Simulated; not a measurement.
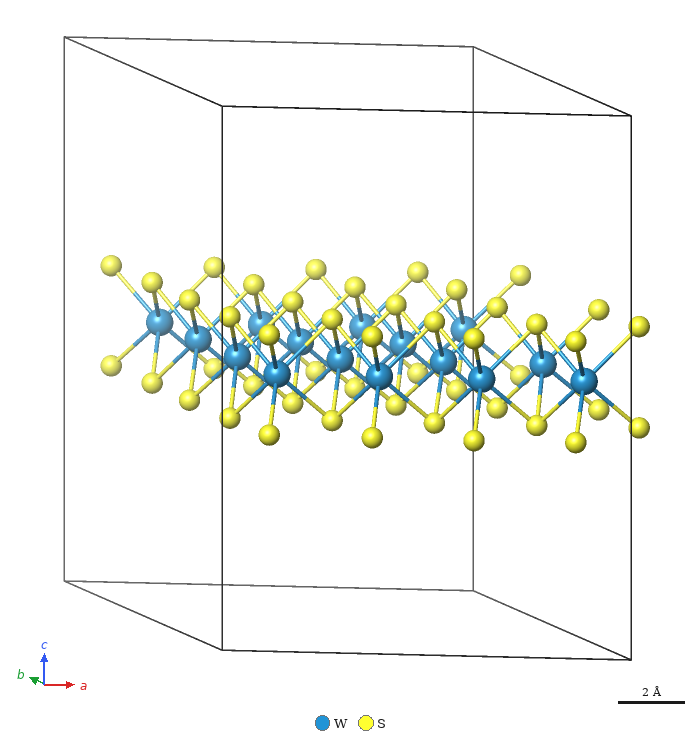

View slightly off an axis, drawn as a ball-and-stick model. Lines trace the edges of the simulation cell. Some atoms of the next cells are drawn as well.

- Formula: W15S32.
- The cell comprises 1 formula unit: 15 W, 32 S.
- W is coordinated by six S in a trigonal prismatic arrangement at about 2.4 Å. Some metal-metal contacts may not be counted.
- Neighbours within bonding distance: S 2 to 3 (mean 2.8). Some metal-metal contacts may not be counted.
- The contacts within bonding distance build W15S32 layers parallel to (001).

The initial geometry was a structure listed in the Materials Project, repeated into a supercell with a point defect put in. Earlier steps of the study, as a rule a relaxation of our own, may have changed the cell and positions, so they can lie some per cent off the listed ones. It was set up as input for a calculation with the program.
